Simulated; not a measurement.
# WN2 (R-3m): reference runs

How does WN2 come out in PBE? The cell is run as given and disturbed.

Program: an electronic-structure code. These are calculated values, not measurements. Logs are shortened: lines on timing, memory, paths and dates and some standing lists are left out, and cuts for length are marked.

## 1. Starting point

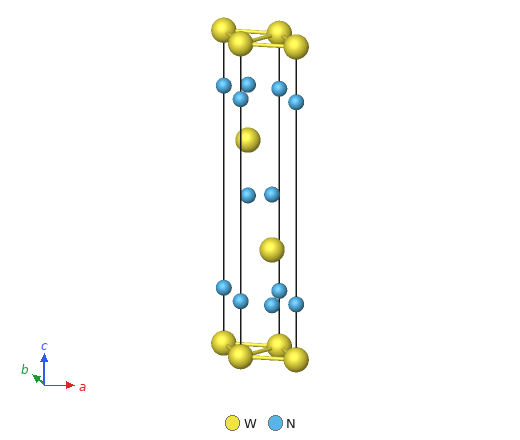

The structure, seen slightly off an axis (tungsten yellow, nitrogen blue).

## 2. Single point, PBE

input.yaml

```yaml
crystal:
  lattice:
    - [1.445, 0.834271139, 5.4666666667]
    - [-1.445, 0.834271139, 5.4666666667]
    - [0.0, -1.668542278, 5.4666666667]
  atoms:
    - { symbol: W, position: [0.0, 0.0, 0.0] }
    - { symbol: "N", position: [0.823, 0.823, 0.823] }
    - { symbol: "N", position: [0.177, 0.177, 0.177] }
kpoints:
  mp_grid: { grid: [11, 11, 11] }
scf:
  occupations: { method: fermi_dirac, width: 0.05 }
hamiltonian:
  xc: pbe
  pseudopotentials: { kind: all_electron, lapw: { basis_error: 0.001 } }
output:
  forces: true
  stress: true
  eigenvalues: true
  populations: true
```

Potentials or basis: all-electron LAPW, scalar-relativistic.

On the command line:

```sh
> dft run input.yaml --threads 2 --pin off --max-ram 6144MiB --backend cpu --events-out ev --progress --plain --runs-dir out
```

Standard output:

```text
Warning: RAYON_NUM_THREADS=2 ignored (pool sized by the plan → 2); use --threads N
W: projections on atomic orbitals take those of the free atom 1s2 2s2 2p6 3s2 3p6 3d10 4s2 4p6 4d10 4f14 5s2 5p6 5d4 6s2, of charge +0.00 (hamiltonian.pseudopotentials.projection_atoms)
N: projections on atomic orbitals take those of the free atom 1s2 2s2 2p3, of charge +0.00 (hamiltonian.pseudopotentials.projection_atoms)
LAPW: plane waves up to 10.585 Å⁻¹, error target 1.0e-3 eV per atom; small_component_spin mean_spin; N in spheres of 0.851 Å, 7 of its electrons in bands, Dirac shells []; W in spheres of 1.177 Å, 46 of its electrons in bands, Dirac shells [] (how accurate: hamiltonian.pseudopotentials.lapw.basis_error, Limitations)
Engine: dft, x86_64-unknown-linux-gnu
Pseudopotentials: kind: all_electron
Pseudopotential: W, LAPW, valence charge 46, lapw/all_electron/scalar/gaussian/W, Koelling and Harmon's equation, gaussian nucleus
Pseudopotential: N, LAPW, valence charge 7, lapw/all_electron/scalar/gaussian/N, Koelling and Harmon's equation, gaussian nucleus
Functional definition: PBE
  parameter kappa = 0.804
  parameter beta = 0.06672455060314922
  exchange = pbe_x(kappa = kappa, mu = beta*pi^2/3)
  correlation = pbe_c(beta = beta)
Crystal: 3 atoms, lattice volume = 39.541 Å³
Basis set: ecut = 426.8704644012209 eV, 793 PW (Γ), FFT grids on a1−a3, a2−a3, a3, exchange–correlation at level 2
Bands: 36, of which v1, the nominal top of the filled ones, is band 30 counted from 1 (29 counted from 0)
Symmetry: 12 space group operations
Space group: R-3m (ITA 166), of the structure as read, at distance tolerance 3.4e-5 Å
k-points: 146 of 1331
Non-local potential: W, projectors of the file, none
Non-local potential: N, projectors of the file, none
Initial density: superposition of atomic densities (chi_scale 0.1, normalization cell, long waves kept (reshape's long-wave potential 0.35 eV rms))
Initial wavefunctions: plane waves of lowest kinetic energy (no species holds an atomic orbital)
Functional: x = pbe(κ = 0.804, μ = 0.2195149727645171), c = pbe(β = 0.06672455060314922)
iter 1 solved again at ethr=2.77e-3 eV; its pass at ethr=1.00e-1 eV (dr2=1.66e0 eV) is discarded
SCF iter   1: F=—  HF=-442174.636534 eV  |F-HF|=—  |Δ(HF+E_count)|=         —  Δρ=6.19e-2  dr2=1.66e0  ethr=2.77e-3  ⟨swp⟩=2.0  Hψ=32699  notcnv=0
preconditioner: auto → LDOS  [metal: Δε(μ)=0.003 eV  Ē_g=19.226 eV  σ=0.050 eV  W_gap=0.01  n_scr=16 (ndim 8)  ℏωp=32.3 eV  f_vac=0.021  D(μ)=2.37/eV (n_scr^D=28)  β→1.0]
iter 2 solved again at ethr=1.43e-4 eV; its pass at ethr=2.77e-3 eV (dr2=8.59e-2 eV) is discarded
SCF iter   2: F=—  HF=-442174.095570 eV  |F-HF|=—  |Δ(HF+E_count)|=   5.41e-1  Δρ=2.13e-2  dr2=8.60e-2  ethr=1.43e-4  ⟨swp⟩=2.0  Hψ=27456  notcnv=0
SCF iter   3: F=—  HF=-442174.088652 eV  |F-HF|=—  |Δ(HF+E_count)|=   6.92e-3  Δρ=5.10e-3  dr2=1.20e-2  ethr=1.43e-4  ⟨swp⟩=3.0  Hψ=17037  notcnv=0
SCF iter   4: F=—  HF=-442174.069081 eV  |F-HF|=—  |Δ(HF+E_count)|=         —  Δρ=2.19e-3  dr2=2.34e-3  ethr=2.00e-5  ⟨swp⟩=2.1  Hψ=15266  notcnv=0
the basis was enlarged: its passes take 246.4 KiB over the memory plan, 2 of 2 planned eigensolver slots
SCF iter   5: F=—  HF=-442174.065817 eV  |F-HF|=—  |Δ(HF+E_count)|=   3.26e-3  Δρ=7.44e-4  dr2=1.99e-4  ethr=3.89e-6  ⟨swp⟩=2.3  Hψ=15135  notcnv=0
SCF iter   6: F=—  HF=-442174.065682 eV  |F-HF|=—  |Δ(HF+E_count)|=   1.34e-4  Δρ=1.57e-4  dr2=7.68e-6  ethr=3.31e-7  ⟨swp⟩=2.2  Hψ=15132  notcnv=0
SCF iter   7: F=—  HF=-442174.065679 eV  |F-HF|=—  |Δ(HF+E_count)|=   3.22e-6  Δρ=2.17e-5  dr2=1.56e-7  ethr=1.28e-8  ⟨swp⟩=2.8  Hψ=15282  notcnv=0
SCF iter   8: F=-442174.065679 eV  HF=-442174.065679 eV  |F-HF|=1.71e-8  |Δ(HF+E_count)|=   2.58e-8  Δρ=5.52e-6  dr2=1.67e-8  ethr=2.60e-10  ⟨swp⟩=3.0  Hψ=15544  notcnv=0
SCF 1 converged in 8 iterations: F = -442174.065679 eV  dr2 = 1.67e-8
SCF converged after 8 iterations
Free energy (F): -442174.065679 eV
Harris-Foulkes:  -442174.065679 eV  (|F-HF|=1.71e-8)
Internal energy: -442174.047630 eV  (E = F + TS)
E sigma→0 (E₀):  -442174.056655 eV
Entropy (-TS):   -0.018049 eV (-6.016 meV/atom)
Fermi energy:    14.486972 eV
--- Per-component energies (eV) ---
  E_band       = -7508.114199
  E_kinetic    = 494833.301408
  E_xc         = -9195.876180
  E_electrostatic = -927811.472859  (all electrons and nuclei)
  E_smearing   = -0.018049  (= −TS)
  E_closure    = 0.000000  (closes the sum)
  E_atoms      = -442154.273653  (free atoms, spherical and without spin; not in F)
  Σ components = -442174.065679   (vs F -442174.065679, Δ=0.00e0)
  Basis errors (estimates in eV, not in F): energy 4.7e-4 per atom: plane waves 4.5e-4 (2.7e-4 summed), levels above the bands 1.2e-38, relativity 5.3e-8, radial functions 2.7e-5, core shells 2.4e-10; eigenvalues (radial functions only) 2.6e-6; not estimated: angular momenta, meshes, grids; target (lapw.basis_error) 1.0e-3; muffin-tin radii N 0.851 Å, W 1.177 Å
--- Forces (eV/Å), atoms counted from 1 ---
  atom   1  W      0.00000000     0.00000000     0.00000000
  atom   2  N      0.00000000    -0.00000000    -0.34483193
  atom   3  N      0.00000000     0.00000000     0.34483193
  max |Σ_I F_I| component: 2.63e-31 eV/Å
--- Stress (GPa, compression-positive) ---
      -20.606661       0.000000       0.000000
       -0.000000     -20.606661       0.000000
        0.000000       0.000000     -15.800145
  P = ⅓ Tr σ = -19.0045 GPa (-190.045 kbar)
--- Band table (eV; the first three rows and the last of 146) ---
  k-point 0: bands = ["-549.9966", "-404.0923", "-403.9784", "-403.9784", "-364.9149", "-364.9147", "-219.1317", "-219.1049", "-219.1049", "-219.0080", "-219.0080", "-59.9159", "-24.4252", "-23.5563", "-23.5563", "-14.3088", "-14.2740", "-14.2740", "-14.2272", "-14.2272", "-14.1357", "-14.0979", "-5.6852", "6.3320", "8.1513", "9.2532", "9.2532", "10.0696", "13.4858", "14.2208", "14.2208", "16.4307", "16.7597", "16.7597", "16.8282", "16.8282"]
  k-point 1: bands = ["-549.9966", "-404.0923", "-403.9784", "-403.9784", "-364.9149", "-364.9147", "-219.1317", "-219.1049", "-219.1049", "-219.0080", "-219.0080", "-59.9114", "-24.4172", "-23.6172", "-23.5705", "-14.3080", "-14.2755", "-14.2743", "-14.2273", "-14.2264", "-14.1339", "-14.1002", "-5.5467", "6.0747", "8.1261", "8.5024", "9.0652", "11.3579", "13.6033", "13.9705", "14.4882", "15.9733", "16.2658", "16.7318", "16.9810", "17.1034"]
  k-point 2: bands = ["-549.9966", "-404.0923", "-403.9784", "-403.9784", "-364.9149", "-364.9147", "-219.1317", "-219.1049", "-219.1049", "-219.0080", "-219.0080", "-59.8993", "-24.3958", "-23.7783", "-23.6084", "-14.3058", "-14.2795", "-14.2753", "-14.2274", "-14.2243", "-14.1289", "-14.1065", "-5.1369", "4.8764", "7.7282", "8.6182", "9.3955", "12.5512", "13.4271", "13.9431", "14.9684", "15.2648", "15.6212", "16.5310", "17.3741", "17.9209"]
  k-point 145: bands = ["-549.9966", "-404.0923", "-403.9784", "-403.9784", "-364.9149", "-364.9147", "-219.1317", "-219.1049", "-219.1049", "-219.0080", "-219.0080", "-59.9114", "-24.4178", "-23.6172", "-23.5705", "-14.3080", "-14.2755", "-14.2743", "-14.2273", "-14.2264", "-14.1339", "-14.1002", "-5.5091", "5.5576", "7.6412", "9.0782", "9.6035", "11.2147", "13.8892", "14.2784", "14.4575", "16.1251", "16.5079", "16.6886", "16.9494", "17.1319"]
--- Löwdin populations: 3 sites ---
  site symbol       q [e]
     0      W     73.6006
     1      N      7.1327
     2      N      7.1327
  spilling = 0.001521 (of n_electrons = 88.000000)
```

Wall time 42 s (2 threads of Intel Xeon at 2.70GHz, shared host); peak memory 0.87 GiB.

Results:

```yaml
Free_energy: -442174.0657 eV
Pressure: -19.0 GPa
Largest_force: 0.345 eV/Å
Band_gap_on_the_k_mesh: none (metal or under the smearing width)
Loewdin_charges: W +0.40; N -0.13 e
```

Forces on the atoms (eV/Å):
```
W    0.000  0.000  0.000
N    0.000  0.000 -0.345
N    0.000  0.000  0.345
```

Caveat: so large a pressure means that the cell lies far from this level's equilibrium, or that cutoff or potentials fall short. The run has no spin-orbit coupling, so splittings on W are missing.

## 3. Single point, PBE (atoms moved at random, drawn with an rms of 0.05 Å)

input.yaml, as its differences from that of step 2:

```diff
@@ -6,5 +6,5 @@
   atoms:
-    - { symbol: W, position: [0.0, 0.0, 0.0] }
-    - { symbol: "N", position: [0.823, 0.823, 0.823] }
-    - { symbol: "N", position: [0.177, 0.177, 0.177] }
+    - { symbol: W, position: [-0.002903, 0.001743, -0.007539] }
+    - { symbol: "N", position: [0.824196, 0.829308, 0.814188] }
+    - { symbol: "N", position: [0.167826, 0.168249, 0.193406] }
 kpoints:
```

Potentials or basis: all-electron LAPW, scalar-relativistic.

On the command line:

```sh
> dft run input.yaml --threads 2 --pin off --max-ram 6144MiB --backend cpu --events-out ev --progress --plain --runs-dir out
```

Wall time 4.6 min (2 threads of Intel Xeon at 2.70GHz, shared host); peak memory 2.6 GiB.

Results (log left out):

* Free energy: -442174.0863 eV
* Pressure: -19.1 GPa
* Largest force: 0.796 eV/Å
* Band gap on the k mesh: none (metal or under the smearing width)
* Loewdin charges: W +0.40; N -0.13 e

Forces on the atoms (eV/Å):
```
W   -0.002  0.028 -0.342
N    0.007  0.504 -0.249
N   -0.004 -0.533  0.592
```

Stress tensor (GPa, compression positive):
```
-16.60  -0.38  -0.02
 -0.38 -25.17  -0.43
 -0.02  -0.43 -15.63
```

Levels at points of the mesh, in eV from the Fermi level:
| k point | band 27 | band 28 | band 29 | band 30 | band 31 | band 32 | band 33 | band 34 |
| --- | --- | --- | --- | --- | --- | --- | --- | --- |
| (0.00, 0.00, 0.00) | -4.65 | -4.45 | -1.01 | -0.27 | -0.27 | 1.48 | 1.93 | 2.33 |

Spin-orbit coupling is left out, which matters for the levels of W.
